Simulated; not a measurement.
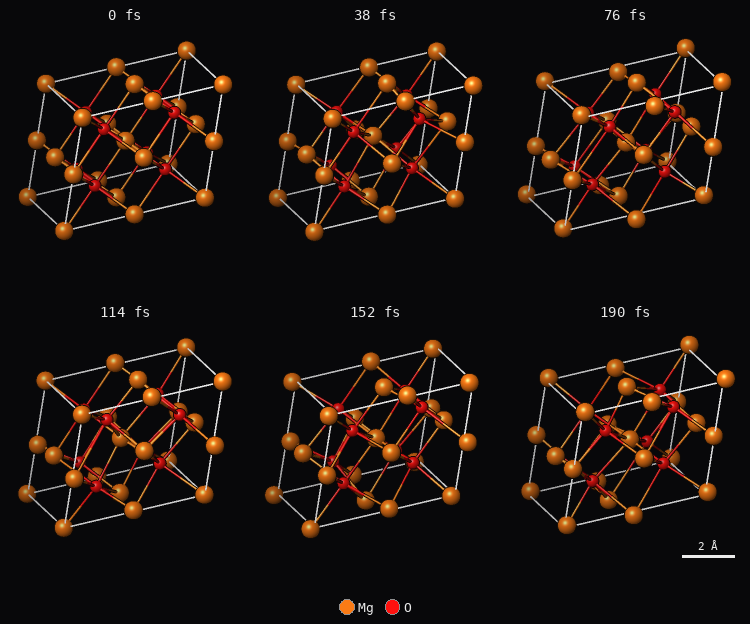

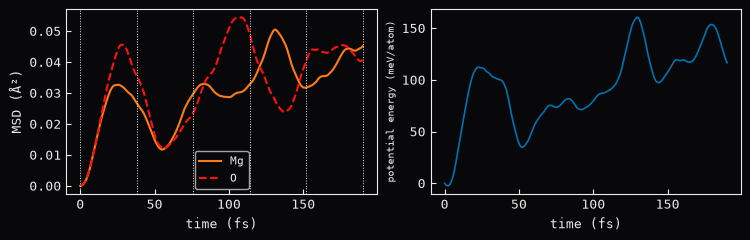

First-principles dynamics of MgO with a Mg vacancy (15 atoms in the cell, charge -2), 190 fs long. Frames and the history of the run. The picture is a ball-and-stick view of the reduced simulation cell, seen slightly off an axis. Bonds to atoms that aren't drawn are left out. Lengths and directions refer to the drawn axes.

The calculation used DFT PBE, scalar-relativistic, plane waves, PAW. Run with plane-wave cutoff 420 eV; k-point mesh 2 × 2 × 2; Fermi-Dirac smearing 0.002 eV; low-accuracy preset; Langevin thermostat (NVT); set temperature 1200 K; time step 1 fs; friction 0.02 per fs.

**Describe the run.**

Over the second half the temperature averages 1075 K (spread ±252 K). The potential energy in the second half lies on average 118 meV per atom above the first frame. Root-mean-square distances from the starting positions over the second half, with the common drift of all atoms taken out: O 0.20 Å, Mg 0.19 Å. That is small against the typical shortest distance between atoms in the first frame, about 2.1 Å: the atoms vibrate about their sites and the arrangement holds.

Limits of the set-up: the program's low-accuracy preset was used; the periodic images lie only 6.0 Å apart, so the values are limited by the cell's size; the cell is charged, on a uniform background, and energies carry no finite-size correction.

Cost: 8.9 min on 1 thread of Arm Neoverse V2 (shared host), peak memory 0.47 GiB.
